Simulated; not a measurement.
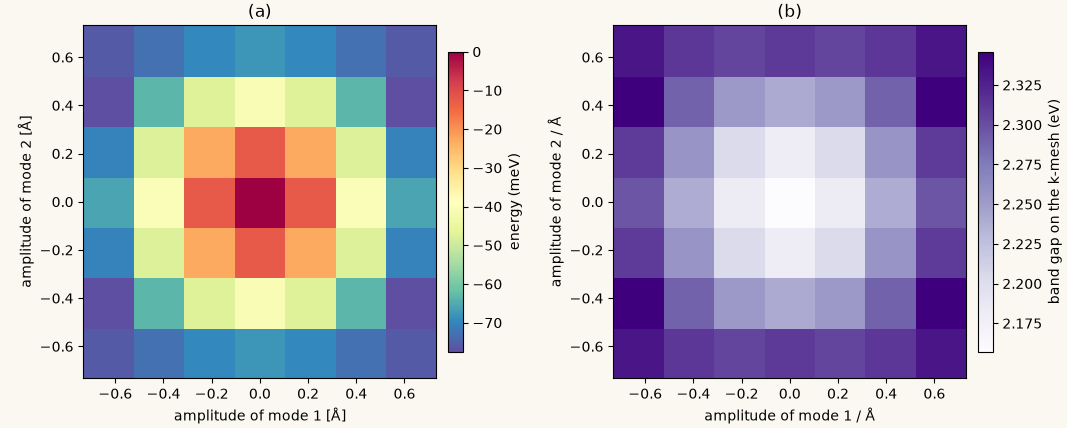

SnO₂ (P6_3/mmc, No. 194; 6 atoms in the cell). The energy is mapped over two normal modes frozen in (zone-centre modes of the 6-atom cell of this scan). First axis: amplitude of mode 1 (23i cm⁻¹), largest displacement. Second axis: amplitude of mode 2 (23i cm⁻¹), largest displacement. Nothing is relaxed (the cell and all other modes fixed). The scan uses a 7 × 7 grid; 16 points were computed and 33 follow by symmetry. Points are written as (first, second). Energies: meV per cell, counted from the relaxed high-symmetry cell. Level of theory: DFT PBEsol+D3(BJ), scalar-relativistic, plane waves, PAW. Settings: cutoff 520 eV, k-mesh 12×12×4 in the order of the run's cell vectors, gaussian smearing 0.05 eV, no spin polarisation.

Panel (a) is the energy; panel (b) is the computed band gap on the k-mesh, in eV.

Drawn: one coloured cell a grid point.

Q: How does the band gap on the k-mesh vary over the map, and what is it at the lowest grid point?

A: It runs from 2.16 eV at (0.00 Å, 0.00 Å) to 2.35 eV at (−0.63 Å, −0.42 Å). At the lowest grid point, (−0.63 Å, −0.42 Å), it is 2.35 eV. That point lies on the edge of the scan.

| second ↓, first → | −0.63 | −0.42 | −0.21 | 0.00 | 0.21 | 0.42 | 0.63 |
| --- | --- | --- | --- | --- | --- | --- | --- |
| 0.63 | 2.33 | 2.31 | 2.31 | 2.31 | 2.31 | 2.31 | 2.33 |
| 0.42 | 2.35 | 2.29 | 2.25 | 2.24 | 2.25 | 2.29 | 2.35 |
| 0.21 | 2.31 | 2.26 | 2.20 | 2.18 | 2.20 | 2.26 | 2.31 |
| 0.00 | 2.30 | 2.24 | 2.18 | 2.16 | 2.18 | 2.24 | 2.30 |
| −0.21 | 2.31 | 2.26 | 2.20 | 2.18 | 2.20 | 2.26 | 2.31 |
| −0.42 | 2.35 | 2.29 | 2.25 | 2.24 | 2.25 | 2.29 | 2.35 |
| −0.63 | 2.33 | 2.31 | 2.31 | 2.31 | 2.31 | 2.31 | 2.33 |

PAW datasets: the set soft_1.

The run behind this (6 atoms in its input) took 17 min of wall time on 2 threads of Arm Neoverse N1. Launch command: `dft run input.yaml --threads 2 --pin off --max-ram 4096MiB --backend cpu --events-out ev --progress --plain --runs-dir out`. The host was shared, so the time is rough. The program was a development build.
